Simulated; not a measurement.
## What a change does: geometry relaxation on CdIn$_{2}$Te$_{4}$

System: CdIn$_{2}$Te$_{4}$ (I-4, 7 atoms in the cell).
Method of run 1: DFT, PBEsol, plane waves, PAW, no spin polarisation.

The structure derives from an entry of the Crystallography Open Database. Text and figures count atoms from 1; the logs count them from 0 in places.

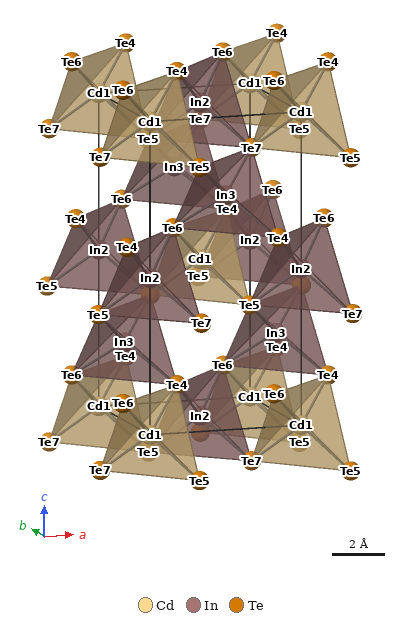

Figure 1. The structure as given in the input (polyhedral view of the cell 2 times as large as that of the calculation, set on its symmetry axes, seen slightly off an axis; polyhedra are completed across the faces of the cell; atoms are numbered from 1 in the order of the input).

### Input file, run 1
```yaml
crystal:
  lattice:
    - [-3.1025, 3.1025, 6.2005]
    - [3.1025, -3.1025, 6.2005]
    - [3.1025, 3.1025, -6.2005]
  atoms:
    - { symbol: Cd, position: [0.0, 0.0, 0.0] }
    - { symbol: In, position: [0.5, 0.5, 0.0] }
    - { symbol: In, position: [0.75, 0.25, 0.5] }
    - { symbol: Te, position: [0.37, 0.39, 0.5] }
    - { symbol: Te, position: [0.61, 0.11, 0.98] }
    - { symbol: Te, position: [0.89, 0.87, 0.5] }
    - { symbol: Te, position: [0.13, 0.63, 0.02] }
basis:
  ecutwfc: 420
kpoints:
  mp_grid: { grid: [6, 6, 6], shift: [0.5, 0.5, 0.5] }
hamiltonian:
  xc: pbesol
scf:
  occupations: { method: gaussian, width: 0.02 }
output:
  forces: true
  eigenvalues: true
  stress: true
relax:
  adjacent_minimum: "off"
  f_tol: 0.005
  max_steps: 80
  cell: { stress_tol: 0.05 }
```

Command:
```bash
dft run input.yaml --threads 4 --pin off --max-ram 8192MiB --backend cpu --events-out ev --progress --plain --runs-dir out
```

Hardware: 4 threads of AMD EPYC (Zen 3), 16 GiB of memory available, shared host.

### Output, shortened to warnings, some set-up lines, iterations and results (run 1)
```
Basis set: ecut = 420 eV, 4725 PW (Γ), exchange–correlation on 108×108×108 points (8 copies of the dense FFT grid, shifted against one another)
Symmetry: 4 space group operations
k-points: 35 of 216 (time reversal used)
Initial density: superposition of atomic densities (neutral atoms: chi_scale 0, normalization atom), corrected by the library's trained network
[...]
SCF iter   1: F=—  HF=-46842.818178 eV  |F-HF|=—  |Δ(HF+E_count)|=         —  Δρ=3.18e-3  dr2=2.51e-2  ethr=1.77e-3  ⟨swp⟩=7.1  Hψ=8950  notcnv=0  defer=5
SCF iter   2: F=—  HF=-46842.811145 eV  |F-HF|=—  |Δ(HF+E_count)|=   7.03e-3  Δρ=1.30e-3  dr2=4.82e-3  ethr=2.28e-5  ⟨swp⟩=2.4  Hψ=4006  notcnv=0  defer=153
SCF iter   3: F=—  HF=-46842.810906 eV  |F-HF|=—  |Δ(HF+E_count)|=   2.39e-4  Δρ=3.34e-4  dr2=3.67e-4  ethr=4.38e-6  ⟨swp⟩=2.9  Hψ=4135  notcnv=0  defer=153
SCF iter   4: F=—  HF=-46842.811058 eV  |F-HF|=—  |Δ(HF+E_count)|=   1.52e-4  Δρ=1.40e-4  dr2=7.53e-5  ethr=3.34e-7  ⟨swp⟩=2.1  Hψ=3942  notcnv=0  defer=153
SCF iter   5: F=—  HF=-46842.811159 eV  |F-HF|=—  |Δ(HF+E_count)|=   1.01e-4  Δρ=4.09e-5  dr2=4.98e-6  ethr=6.85e-8  ⟨swp⟩=2.0  Hψ=2892  notcnv=0  defer=153
[... 44 lines ...]
SCF iter   3: F=—  HF=-46843.187717 eV  |F-HF|=—  |Δ(HF+E_count)|=   7.44e-5  Δρ=4.84e-6  dr2=6.04e-9  ethr=1.42e-10  ⟨swp⟩=2.0  Hψ=2923  notcnv=0
SCF iter   4: F=—  HF=-46843.187717 eV  |F-HF|=—  |Δ(HF+E_count)|=   5.61e-7  Δρ=4.23e-7  dr2=8.83e-11  ethr=5.49e-12  ⟨swp⟩=2.1  Hψ=4232  notcnv=0
SCF iter   5: F=-46843.187717 eV  HF=-46843.187717 eV  |F-HF|=2.18e-11  |Δ(HF+E_count)|=   3.59e-9  Δρ=8.01e-8  dr2=1.70e-11  ethr=1.00e-12  ⟨swp⟩=4.7  Hψ=7158  notcnv=0
SCF 7 converged in 5 iterations: F = -46843.187717 eV  dr2 = 1.70e-11
relax step   7: F+E_penalty+E_count = -46843.18771727 eV  Δ(F+E_penalty+E_count) = -4.764e-4 eV  max|allowed force component| = 3.719e-3 eV/Å  Δτ_max = 0.0000 Å  P = +0.001 …
basis re-selected at this cell: Δ(F+E_penalty+E_count) = -4.764e-4 eV, ΔP = -0.001 GPa vs the last step (what re-selecting the basis moved, of the pressure what is left beyond the Pulay correction that the steps carried, after the strain that the cell walked since its last selection, with what the …
SCF converged after 5 iterations
Free energy (F): -46843.187717 eV
Harris-Foulkes:  -46843.187717 eV  (|F-HF|=2.18e-11)
Internal energy: -46843.187717 eV  (E = F + TS)
E sigma→0 (E₀):  -46843.187717 eV
Fermi energy:    7.640517 eV
--- Per-component energies (eV) ---
  E_band       = -1755.582487
  E_kinetic    = 1714.082021
  E_local      = -12406.600701  (includes V_loc(G=0)·N_el)
  E_nonlocal   = -457.322753
  E_hartree    = 6449.294617
  E_xc         = -1094.589553
  E_vxc        = -835.809585  (∫ρ·V_xc dr)
  E_paw        = -30522.146049  (= ΣΔE_a)
  E_vpaw       = -2668.520240  (= ΣTr[D̂ρ^β])
  E_aug_tail   = -0.000657  (compensation charges beyond the density's cutoff)
  E_ewald      = -10528.217668
  E_core_change = 2.313025  (= ΣΔE_core)
  E_smearing   = -0.000000  (= −TS)
  E_closure    = -0.000000  (closes the sum)
  Σ components = -46843.187717   (vs F -46843.187717, Δ=0.00e0)
--- Forces (eV/Å), atoms counted from 1 ---
  atom   1  Cd     0.00000000     0.00000000     0.00000000
  atom   2  In     0.00000000    -0.00000000     0.00000000
  atom   3  In    -0.00000000    -0.00000000     0.00000000
  atom   4  Te     0.00120391     0.00070965    -0.00371905
  atom   5  Te     0.00070965    -0.00120391     0.00371905
  atom   6  Te    -0.00120391    -0.00070965    -0.00371905
  atom   7  Te    -0.00070965     0.00120391     0.00371905
  max |Σ_I F_I| component: 1.99e-17 eV/Å
--- Stress (GPa, compression-positive) ---
        0.000502       0.000000      -0.000000
       -0.000000       0.000502      -0.000000
       -0.000000      -0.000000       0.003488
  P = ⅓ Tr σ = 0.0015 GPa (0.015 kbar)
--- Relaxed structure (6 steps of the walk, 6 accepted, 1 SCFs on fresh bases) ---
  F+E_penalty+E_count = -46843.18771727 eV   max|allowed force component| = 3.719e-3 eV/Å   (the final SCF, on the basis selected at the relaxed cell)
  cell:  # Å, volume = 241.2812 Å³
    - [-3.117081608888555, 3.117081608888555, 6.208219768293214]
    - [3.117081608888555, -3.117081608888555, 6.208219768293214]
[...]
```

Run 2 used a changed input.

### The two runs side by side

```csv
quantity,run 1,run 2
outcome,converged,converged
free energy per atom (eV),−6691.8840,−6691.8839
gap on the mesh (eV),1.04,0.80
pressure (GPa),0.00,0.00
largest force (eV/Å),0.004,0.004
SCF iterations,40,40
irreducible k-points,35,36
wall time (shared host),90 s,1.8 min
```

What was changed in the input?

The change (lines with − go, lines with + come):
```diff
-  mp_grid: { grid: [6, 6, 6], shift: [0.5, 0.5, 0.5] }
+  mp_grid: { grid: [6, 6, 6] }
```

The free energy of run 2 is 0.05 meV per atom higher, which measures how much it depends on this numerical setting. The gap on the mesh goes from 1.04 to 0.80 eV. The number of SCF iterations is the same. The irreducible k-points go from 35 to 36.

### Output, shortened to warnings, some set-up lines, iterations and results (run 2)
```
Basis set: ecut = 420 eV, 4725 PW (Γ), exchange–correlation on 108×108×108 points (8 copies of the dense FFT grid, shifted against one another)
Symmetry: 4 space group operations
k-points: 36 of 216 (time reversal used)
Initial density: superposition of atomic densities (neutral atoms: chi_scale 0, normalization atom), corrected by the library's trained network
[...]
SCF iter   1: F=—  HF=-46842.817895 eV  |F-HF|=—  |Δ(HF+E_count)|=         —  Δρ=3.17e-3  dr2=2.51e-2  ethr=1.77e-3  ⟨swp⟩=7.1  Hψ=9192  notcnv=0  defer=6
SCF iter   2: F=—  HF=-46842.810910 eV  |F-HF|=—  |Δ(HF+E_count)|=   6.99e-3  Δρ=1.30e-3  dr2=4.80e-3  ethr=2.28e-5  ⟨swp⟩=2.4  Hψ=4106  notcnv=0  defer=172
SCF iter   3: F=—  HF=-46842.810670 eV  |F-HF|=—  |Δ(HF+E_count)|=   2.40e-4  Δρ=3.32e-4  dr2=3.63e-4  ethr=4.36e-6  ⟨swp⟩=2.9  Hψ=4250  notcnv=0  defer=172
SCF iter   4: F=—  HF=-46842.810823 eV  |F-HF|=—  |Δ(HF+E_count)|=   1.54e-4  Δρ=1.39e-4  dr2=7.43e-5  ethr=3.30e-7  ⟨swp⟩=2.1  Hψ=4040  notcnv=0  defer=172
SCF iter   5: F=—  HF=-46842.810923 eV  |F-HF|=—  |Δ(HF+E_count)|=   9.96e-5  Δρ=4.10e-5  dr2=4.96e-6  ethr=6.75e-8  ⟨swp⟩=2.0  Hψ=2960  notcnv=0  defer=172
[... 44 lines ...]
SCF iter   3: F=—  HF=-46843.187395 eV  |F-HF|=—  |Δ(HF+E_count)|=   7.44e-5  Δρ=4.76e-6  dr2=5.77e-9  ethr=1.41e-10  ⟨swp⟩=2.0  Hψ=3007  notcnv=0
SCF iter   4: F=—  HF=-46843.187396 eV  |F-HF|=—  |Δ(HF+E_count)|=   5.45e-7  Δρ=4.11e-7  dr2=8.49e-11  ethr=5.24e-12  ⟨swp⟩=2.1  Hψ=4349  notcnv=0
SCF iter   5: F=-46843.187396 eV  HF=-46843.187396 eV  |F-HF|=1.46e-11  |Δ(HF+E_count)|=   3.35e-9  Δρ=7.85e-8  dr2=1.65e-11  ethr=1.00e-12  ⟨swp⟩=4.5  Hψ=7343  notcnv=0
SCF 7 converged in 5 iterations: F = -46843.187396 eV  dr2 = 1.65e-11
relax step   7: F+E_penalty+E_count = -46843.18739582 eV  Δ(F+E_penalty+E_count) = -4.741e-4 eV  max|allowed force component| = 3.732e-3 eV/Å  Δτ_max = 0.0000 Å  P = +0.001 …
basis re-selected at this cell: Δ(F+E_penalty+E_count) = -4.741e-4 eV, ΔP = -0.001 GPa vs the last step (what re-selecting the basis moved, of the pressure what is left beyond the Pulay correction that the steps carried, after the strain that the cell walked since its last selection, with what the …
SCF converged after 5 iterations
Free energy (F): -46843.187396 eV
Harris-Foulkes:  -46843.187396 eV  (|F-HF|=1.46e-11)
Internal energy: -46843.187396 eV  (E = F + TS)
E sigma→0 (E₀):  -46843.187396 eV
Fermi energy:    7.580665 eV
--- Per-component energies (eV) ---
  E_band       = -1755.598441
  E_kinetic    = 1714.084479
  E_local      = -12406.780218  (includes V_loc(G=0)·N_el)
  E_nonlocal   = -457.321202
  E_hartree    = 6449.377068
  E_xc         = -1094.588762
  E_vxc        = -835.808828  (∫ρ·V_xc dr)
  E_paw        = -30522.149856  (= ΣΔE_a)
  E_vpaw       = -2668.526346  (= ΣTr[D̂ρ^β])
  E_aug_tail   = -0.000657  (compensation charges beyond the density's cutoff)
  E_ewald      = -10528.121274
  E_core_change = 2.313025  (= ΣΔE_core)
  E_smearing   = -0.000000  (= −TS)
  E_closure    = -0.000000  (closes the sum)
  Σ components = -46843.187396   (vs F -46843.187396, Δ=0.00e0)
--- Forces (eV/Å), atoms counted from 1 ---
  atom   1  Cd     0.00000000     0.00000000     0.00000000
  atom   2  In     0.00000000     0.00000000     0.00000000
  atom   3  In    -0.00000000    -0.00000000     0.00000000
  atom   4  Te     0.00120560     0.00071311    -0.00373167
  atom   5  Te     0.00071311    -0.00120560     0.00373167
  atom   6  Te    -0.00120560    -0.00071311    -0.00373167
  atom   7  Te    -0.00071311     0.00120560     0.00373167
  max |Σ_I F_I| component: 1.15e-17 eV/Å
--- Stress (GPa, compression-positive) ---
        0.000458       0.000000      -0.000000
       -0.000000       0.000458      -0.000000
       -0.000000      -0.000000       0.003492
  P = ⅓ Tr σ = 0.0015 GPa (0.015 kbar)
--- Relaxed structure (6 steps of the walk, 6 accepted, 1 SCFs on fresh bases) ---
  F+E_penalty+E_count = -46843.18739582 eV   max|allowed force component| = 3.732e-3 eV/Å   (the final SCF, on the basis selected at the relaxed cell)
  cell:  # Å, volume = 241.2845 Å³
    - [-3.1170687964120543, 3.1170687964120543, 6.208356633708593]
    - [3.1170687964120543, -3.1170687964120543, 6.208356633708593]
[...]
```
